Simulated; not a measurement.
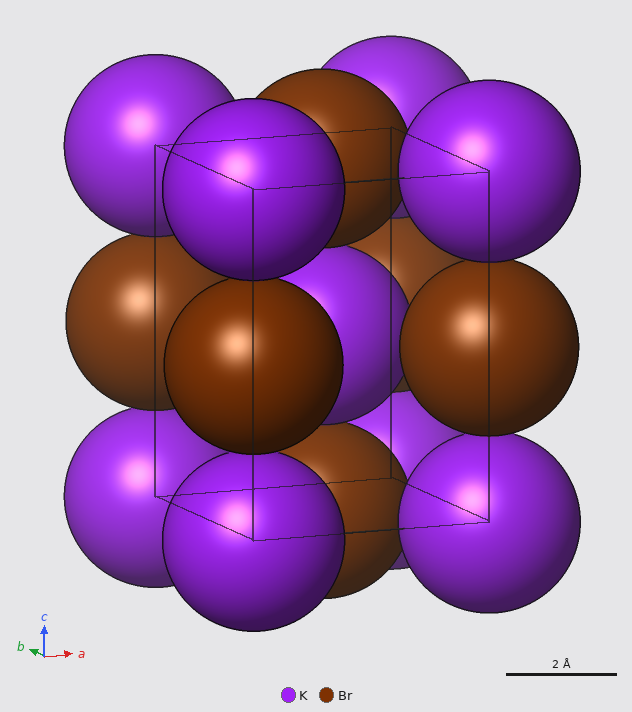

We look at a space-filling model of the crystal slightly off an axis. Lines trace the edges of the conventional unit cell.

KBr, space group I4/mmm (No. 139), a = 4.67 Å, b = 4.67 Å, c = 6.53 Å, α = 90.00°, β = 90.00°, γ = 90.00°.

All computed values are from DFT, PBE, plane waves, PAW. Settings: a basis cut at 420 eV, k-points about 0.28 Å⁻¹ apart, Fermi-Dirac smearing of 0.02 eV, no spin polarisation.

Question: What is the electronic character?

Answer: An insulator at this level, with a gap of 4.46 eV, direct.

Question: State the hydrostatic pressure.

Answer: The computed pressure is 0.9 GPa (compressed: it would expand).

Provenance: a structure based on an entry of the Crystallography Open Database. The cell was then strained or its atoms displaced on purpose. It went into a calculation with the program.

Run time: the PBE single point behind this (2 atoms in its input) took 1.1 s (wall time) on 4 threads of Arm Neoverse N1, with a peak memory of 0.32 GiB. The host was shared, so the time is rough. The program was a development build.
